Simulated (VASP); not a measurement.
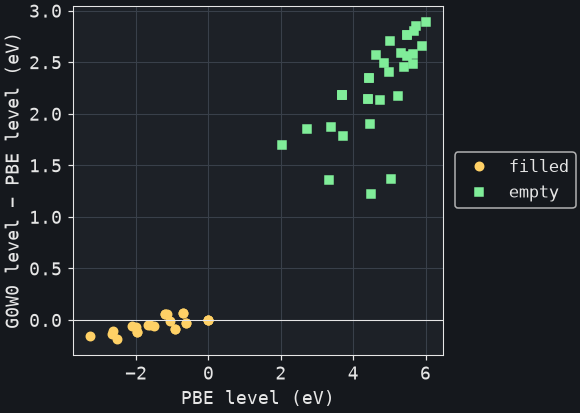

Change of each level from PBE to G0W0 against its PBE energy, both sets counted from their own valence top.

System: rocksalt CaSe, space group Fm-3m, 2 atoms in the primitive cell; cubic a = 5.912 Å. Starting point: PBE, VASP PAW PBE potentials, release 64 (Se_GW, Ca_sv_GW), no spin polarisation, no spin-orbit coupling, 4×4×4 k mesh, 500 eV cutoff, Gaussian smearing of 0.01 eV (VASP 6.6.1). Many-body step: G0W0 with GW iterations 1, cutoff of the response function 150 eV, frequency points 50 and empty bands 215.

Q: What does G0W0 do to the gap?

A: Over the k points that were corrected, the smallest gap goes from 2.02 eV in PBE (Γ to X) to 3.72 eV in G0W0 (Γ to X), a change of +1.70 eV (+84 %).

Q: Is the correction a rigid shift of the empty levels?

A: Counted from the valence top, the lowest empty level moves by +1.70 eV at X, +1.36 eV at Γ and +1.22 eV at L; over the 8 points that were corrected the shifts run from +1.22 to +2.14 eV: a spread of 0.92 eV on a mean of 1.76 eV, so one scissor shift doesn't describe this level. The top filled level also moves against the valence top, by −0.08 eV at X.

Q: What are the quasiparticle weights at the band edges?

A: The quasiparticle weight (renormalisation factor) lies between 0.75 and 0.79 for the top filled and first empty levels.

| k point | PBE direct gap (eV) | G0W0 direct gap (eV) |
| --- | --- | --- |
| X | 2.96 | 4.74 |
| Γ | 3.35 | 4.70 |
| L | 5.70 | 6.86 |

The k mesh is coarse (spacing up to 0.46 Å⁻¹), so the values aren't converged. Bands, screening cutoff and mesh are small and nothing is extrapolated, so the quasiparticle values aren't converged. Spin-orbit coupling is left out, which matters for Se.

The VASP run behind this (2 atoms in its input) took 2.2 min (wall time) on 4 MPI ranks of Intel Xeon Platinum 8488C (Sapphire Rapids). The command was `mpirun -np 4 vasp_std > vasp.out`. The host was shared with other jobs.
